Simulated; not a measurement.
# Calculations on YS

**1. Relaxation**

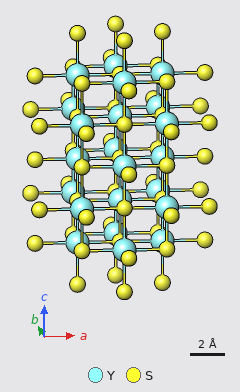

Starting structure of crystalline YS (set up in Fm-3m). A ball-and-stick model of the conventional cell (4 times the calculation's cell), repeated 1 × 1 × 2 with one cell outlined, seen from a free direction. Lengths and directions refer to the drawn axes.

Case: relaxed at 50 GPa.

Computed with DFT PBEsol, scalar-relativistic, plane waves, PAW.

The input:
```yaml
crystal:
  lattice:
    - [0.0, 2.5131392298, 2.5131392298]
    - [2.5131392298, 0.0, 2.5131392298]
    - [2.5131392298, 2.5131392298, 0.0]
  atoms:
    - { symbol: "Y", position: [0.5, 0.5, 0.5] }
    - { symbol: S, position: [0.0, 0.0, 0.0] }
basis:
  ecutwfc: 420
kpoints:
  mp_grid: { grid: [14, 14, 14] }
hamiltonian:
  xc: pbesol
scf:
  occupations: { method: gaussian, width: 0.1 }
output:
  forces: true
  stress: true
  eigenvalues: true
relax:
  adjacent_minimum: "off"
  f_tol: 0.008
  max_steps: 50
  cell: { stress_tol: 0.08, p_target: 50.0 }
```

Run as
```bash
dft run input.yaml --threads 1 --pin off --max-ram 2560MiB --backend cpu --events-out ev --progress --plain --runs-dir out
```

Q: What does the optimiser find from here?

A: The atoms keep their places relative to the cell (all moves are under 0.005 Å). The volume changes by −2.2 %, with a = b = c 5.026 → 4.989 Å (−0.8 %). Among the contacts that change: Y1–Y1 3.554 → 3.527 Å, Y1–S2 2.513 → 2.494 Å. The space group stays Fm-3m (No. 225). The energy rises by 0.207 eV per cell of the calculation in 2 accepted moves (4 points after the start). With the target pressure of 50 GPa, the enthalpy E + pV changes by −14.2 meV per cell of the calculation. All forces vanish by symmetry, so only the cell relaxes. Pressure: 43.70 GPa at the start and 50.00 GPa at the end. The line search rejected the trial step at point 1 of the run, counted from 0. At 1 point the geometry stayed and the basis and grid were re-selected for the new cell (energy shift of less than 0.05 meV per cell of the calculation at most each time). Cost: 12 s on 1 thread of Arm Neoverse V1, with other jobs on the host, peak memory 0.33 GiB.

History of the run:

```tsv
step	E − E(0), meV/atom	pressure, GPa	volume, Å³/atom	note
0	0.00	43.70	15.873	
1	229.14	57.39	15.143	rejected
2	100.39	49.81	15.528	
3	103.55	50.00	15.518	
4	103.57	50.00	15.518	same geometry, new basis
```

**2. Relaxation**

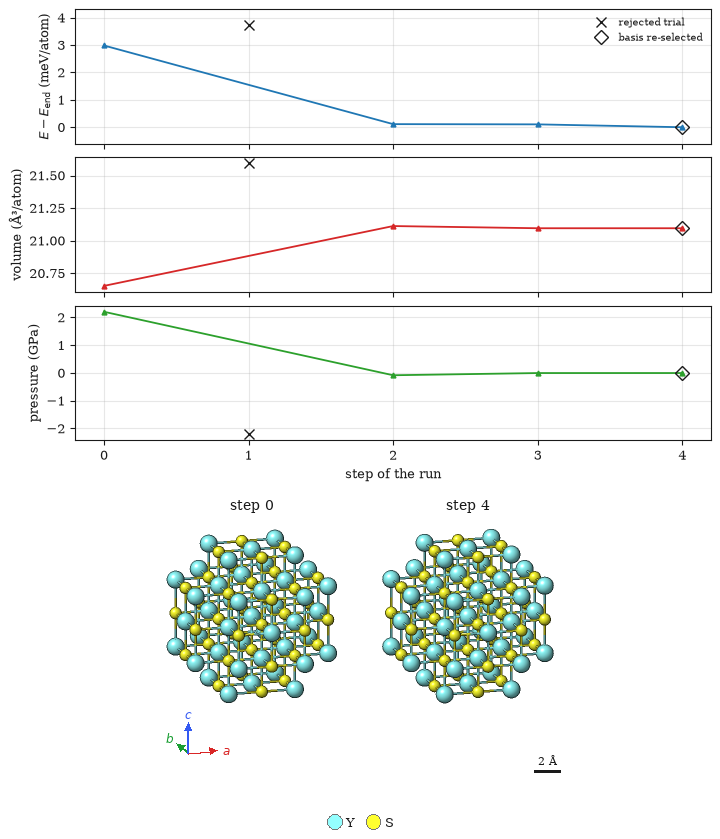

First and last geometry of a relaxation of a crystal of YS (set up in Fm-3m), with the history of the run. Style: ball-and-stick. Shown: the conventional cell (4 times the calculation's cell), slightly off an axis. Lengths and directions refer to the drawn axes.

All numbers below come from an electronic-structure code, DFT r2SCAN, scalar-relativistic, plane waves, PAW.

Input file:
```yaml
crystal:
  lattice:
    - [0.0, 2.74365, 2.74365]
    - [2.74365, 0.0, 2.74365]
    - [2.74365, 2.74365, 0.0]
  atoms:
    - { symbol: "Y", position: [0.5, 0.5, 0.5] }
    - { symbol: S, position: [0.0, 0.0, 0.0] }
basis:
  ecutwfc: 500
kpoints:
  mp_grid: { grid: [14, 14, 14] }
hamiltonian:
  xc: r2scan
scf:
  occupations: { method: gaussian, width: 0.1 }
output:
  forces: true
  stress: true
  eigenvalues: true
relax:
  adjacent_minimum: "off"
  f_tol: 0.005
  max_steps: 80
  cell: { stress_tol: 0.05 }
```

Run as
```bash
dft run input.yaml --threads 1 --pin off --max-ram 2560MiB --backend cpu --events-out ev --progress --plain --runs-dir out
```

Question: What do the curves and the structures tell?

Answer: It converged. No atom moves by more than 0.005 Å relative to the cell. The volume changes by +2.1 %, with a = b = c 5.487 → 5.526 Å (+0.7 %). Near-neighbour distances that change, for instance: Y1–S2 2.744 → 2.763 Å. The space group stays Fm-3m (No. 225). After 2 accepted moves (4 points after the start) the energy has fallen by 3.0 meV per atom. All forces vanish by symmetry, so only the cell relaxes. Pressure: 2.21 GPa at the start and 0.00 GPa at the end. The line search rejected the trial step at point 1 of the run, counted from 0. The SCF was repeated once at an unchanged geometry on a basis and grid sized afresh for the cell, which shifted the energy by 0.1 meV per atom at most. Cost: 29 s on 1 thread of Arm Neoverse V2, on a shared host, peak memory 0.49 GiB.

**3. A change**

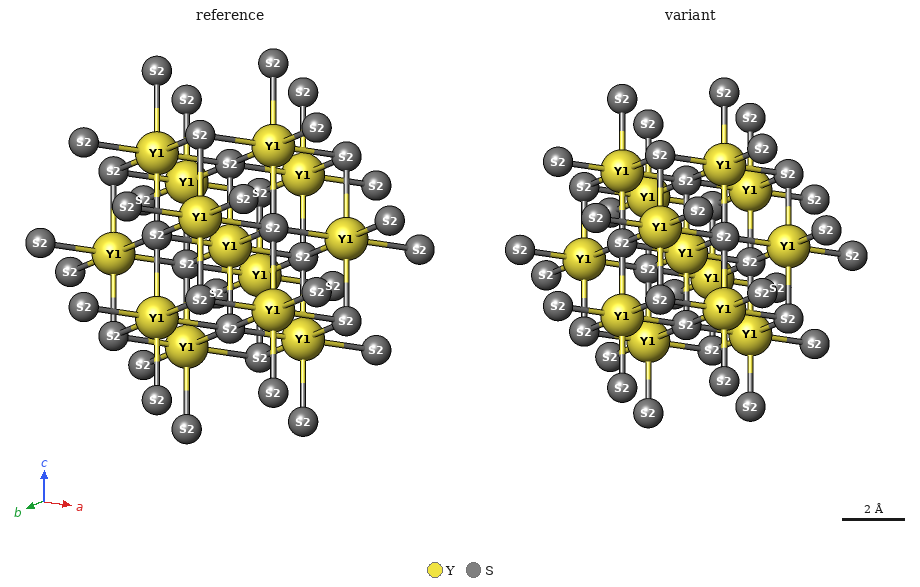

Left: crystalline YS (set up in Fm-3m). Right: the same structure after one change, at the same scale. Style: ball-and-stick. Shown: the conventional cell (4 times the calculation's cell), from a free direction. Lengths and directions refer to the drawn axes.

Theory: DFT r2SCAN, scalar-relativistic, plane waves, PAW. Settings: plane-wave cutoff 500 eV; k-point mesh 14 × 14 × 14; occupations gaussian; smearing width 0.1 eV; no spin polarisation.

The crystal is put under a hydrostatic pressure of 90 GPa. Cell and atoms are relaxed at that pressure.

> How do the computed properties respond?

The energy rises by 1375 meV per atom. The pressure goes from 0.0 to 90.0 GPa. The drawn cell changes as follows: a = b = c 5.526 → 4.846 Å (−12.3 %); the volume changes by −32.6 %. No atom moves by more than 0.005 Å relative to the cell. Among the bonded contacts that change: S–Y 2.763 → 2.423 Å. The space group stays Fm-3m (No. 225).

**4. Series**

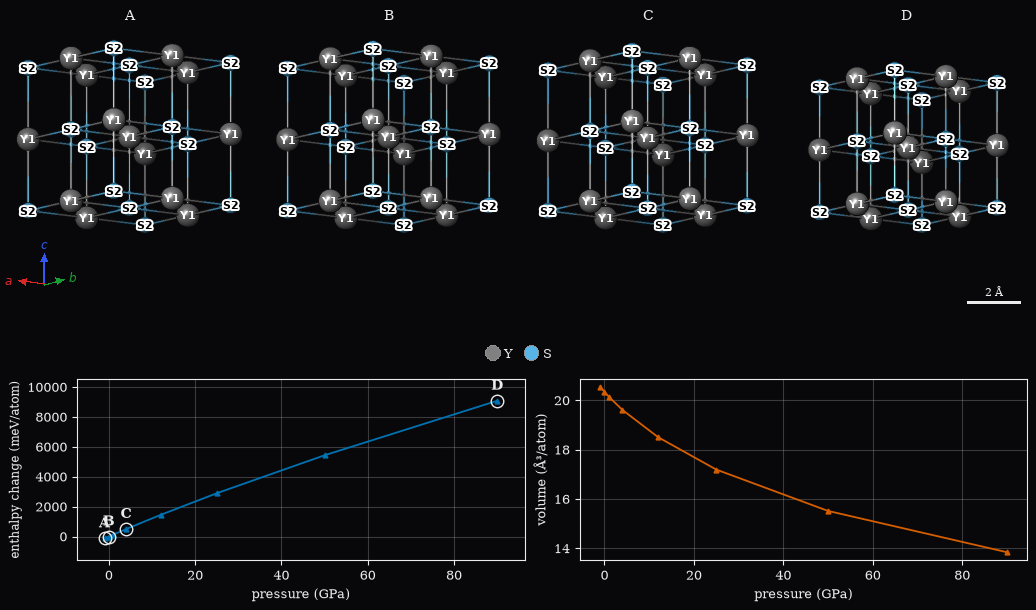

Members of a series of calculations on a crystal of YS (set up in Fm-3m), marked on the first curve. The picture is a ball-and-stick view of the conventional cell (4 times the calculation's cell), seen from a free direction. Lengths and directions refer to the drawn axes.

Level of theory: DFT PBEsol, scalar-relativistic, plane waves, PAW. (plane-wave cutoff 420 eV; occupations gaussian; smearing width 0.1 eV; no spin polarisation) The k-mesh is chosen for each cell (14×14×14, 16×16×16).

How does the crystal respond to pressure?

Answer. The structure is relaxed at several pressures. A (pressure −1.0 GPa): enthalpy change −128 meV/atom, volume 20.54 Å³ per atom. B (pressure 0.0 GPa): enthalpy change 0.0 meV/atom, volume 20.35 Å³ per atom. C (pressure 4.0 GPa): enthalpy change 499 meV/atom, volume 19.62 Å³ per atom. D (pressure 90.0 GPa): enthalpy change 9082 meV/atom, volume 13.84 Å³ per atom. The rest compares A with D. The drawn cell changes as follows: a = b = c 5.478 → 4.802 Å (−12.3 %); the volume changes by −32.6 %. Near-neighbour distances before and after: S–Y 2.739 → 2.401 Å.

**5. Series**

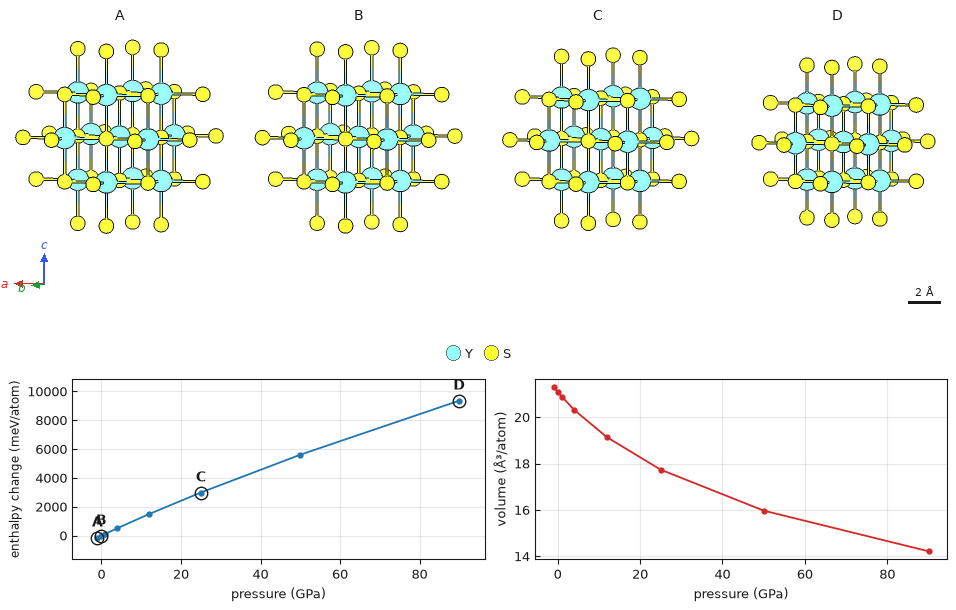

Members of a series of calculations on crystalline YS (set up in Fm-3m), marked on the first curve. The picture is a ball-and-stick view of the conventional cell (4 times the calculation's cell), seen from a free direction. Lengths and directions refer to the drawn axes.

The calculation used DFT r2SCAN, scalar-relativistic, plane waves, PAW. (plane-wave cutoff 500 eV; k-point mesh 14 × 14 × 14; occupations gaussian; smearing width 0.1 eV; no spin polarisation)

Q: How does the crystal respond to pressure?

A: The structure is relaxed at several pressures. A (pressure −1.0 GPa): enthalpy change −132 meV/atom, volume 21.30 Å³ per atom. B (pressure 0.0 GPa): enthalpy change 0.0 meV/atom, volume 21.10 Å³ per atom. C (pressure 25.0 GPa): enthalpy change 2993 meV/atom, volume 17.74 Å³ per atom. D (pressure 90.0 GPa): enthalpy change 9364 meV/atom, volume 14.22 Å³ per atom. The rest compares A with D. The drawn cell changes as follows: a = b = c 5.544 → 4.846 Å (−12.6 %); the volume changes by −33.2 %. Among the bonded contacts that change: S–Y 2.772 → 2.423 Å.
